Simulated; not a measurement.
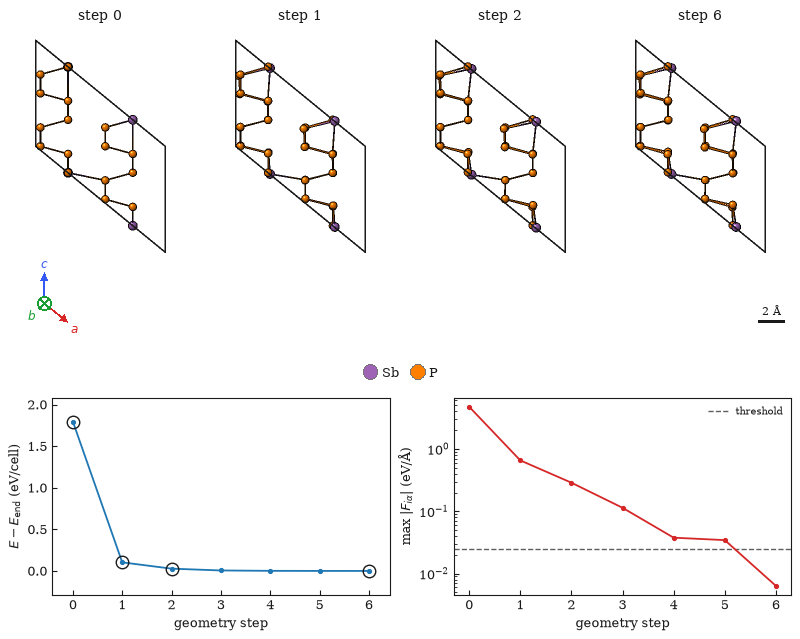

Frames of a relaxation of a defect cell of composition SbP23, marked on the history of the run. A ball-and-stick model of the conventional cell (2 times the calculation's cell) (origin shifted), seen along the b axis. Lengths and directions refer to the drawn axes.

Case: Sb on a P site (f), charge +0, atoms relaxed at the host's cell.

The calculation used DFT PBE+D3(BJ), scalar-relativistic, plane waves, PAW.

Input file:
```yaml
crystal:
  lattice:
    - [4.9837863878, 5.0957603402, 4.1668625431]
    - [-4.9837863878, -5.0957603402, 4.1668625431]
    - [4.9837863878, -5.0957603402, -4.1668625431]
  atoms:
    - { symbol: Sb, position: [0.6307152612, 0.070428934, 0.7730470061] }
    - { symbol: P, position: [0.1307152612, 0.570428934, 0.7730470061] }
    - { symbol: P, position: [0.7973819279, 0.570428934, 0.4397136728] }
    - { symbol: P, position: [0.9640485946, 0.070428934, 0.1063803394] }
    - { symbol: P, position: [0.4640485946, 0.570428934, 0.1063803394] }
    - { symbol: P, position: [0.2973819279, 0.070428934, 0.4397136728] }
    - { symbol: P, position: [0.4526180721, 0.3923317449, 0.2730470061] }
    - { symbol: P, position: [0.9526180721, 0.8923317449, 0.2730470061] }
    - { symbol: P, position: [0.6192847388, 0.8923317449, 0.9397136728] }
    - { symbol: P, position: [0.7859514054, 0.3923317449, 0.6063803394] }
    - { symbol: P, position: [0.2859514054, 0.8923317449, 0.6063803394] }
    - { symbol: P, position: [0.1192847388, 0.3923317449, 0.9397136728] }
    - { symbol: P, position: [0.2026180721, 0.429571066, 0.5602863272] }
    - { symbol: P, position: [0.7026180721, 0.929571066, 0.5602863272] }
    - { symbol: P, position: [0.3692847388, 0.929571066, 0.2269529939] }
    - { symbol: P, position: [0.5359514054, 0.429571066, 0.8936196606] }
    - { symbol: P, position: [0.0359514054, 0.929571066, 0.8936196606] }
    - { symbol: P, position: [0.8692847388, 0.429571066, 0.2269529939] }
    - { symbol: P, position: [0.3807152612, 0.1076682551, 0.0602863272] }
    - { symbol: P, position: [0.8807152612, 0.6076682551, 0.0602863272] }
    - { symbol: P, position: [0.5473819279, 0.6076682551, 0.7269529939] }
    - { symbol: P, position: [0.7140485946, 0.1076682551, 0.3936196606] }
    - { symbol: P, position: [0.2140485946, 0.6076682551, 0.3936196606] }
    - { symbol: P, position: [0.0473819279, 0.1076682551, 0.7269529939] }
basis:
  ecutwfc: 420
  xc_grid: 2
kpoints:
  mp_grid: { grid: [4, 4, 4], shift: [0.5, 0.5, 0.5] }
hamiltonian:
  xc: pbe
  dispersion: d3bj
scf:
  occupations: { method: gaussian, width: 0.1 }
output:
  forces: true
  stress: false
  eigenvalues: true
  write_density: true
  write_potential: true
  elf: true
  volumetric_format: npy
relax:
  adjacent_minimum: "off"
  f_tol: 0.025
  max_steps: 45
```

Launched with:
```bash
dft run input.yaml --threads 4 --pin off --max-ram 10240MiB --backend cpu --events-out ev --progress --plain --runs-dir out
```

Q: What happens along the run?

A: The atom that moves furthest is Sb1 (0.28 Å along [2 0 1]). By element the largest moves are Sb 0.28 Å, P 0.21 Å. The lattice vectors keep their values. Near-neighbour distances that change, for instance: Sb1–P14 2.250 → 2.605 Å, Sb1–P11 2.228 → 2.516 Å, Sb1–P16 3.419 → 3.173 Å, P4–P8 2.228 → 2.192 Å. Among the angles between lasting bonds that change: Sb1–P9–P4 96.4° → 89.3°, P9–Sb1–P14 100.2° → 93.4°, P9–Sb1–P11 96.4° → 91.0°. Over 6 geometry steps the energy falls by 1.795 eV per cell of the calculation. Largest force component: 4.8 eV/Å at the start, 0.0064 eV/Å at the end. From step 0 to 1: P atoms move most (0.20 Å), energy −1.692 eV per cell of the calculation. From step 1 to 2: Sb1 moves most (0.13 Å), energy −75.8 meV per cell of the calculation. From step 2 to 6: Sb1 moves most (0.06 Å), energy −27.5 meV per cell of the calculation.

Limits of the set-up: the periodic images lie only 8.3 Å apart, so the values are limited by the cell's size.

Run time: the PBE+D3(BJ) relaxation behind this (24 atoms in its input) took 1.8 min of wall time on 4 threads of Intel Xeon 6975P-C (Granite Rapids), with a peak memory of 1.5 GiB. The machine was shared, and the program was a development build.
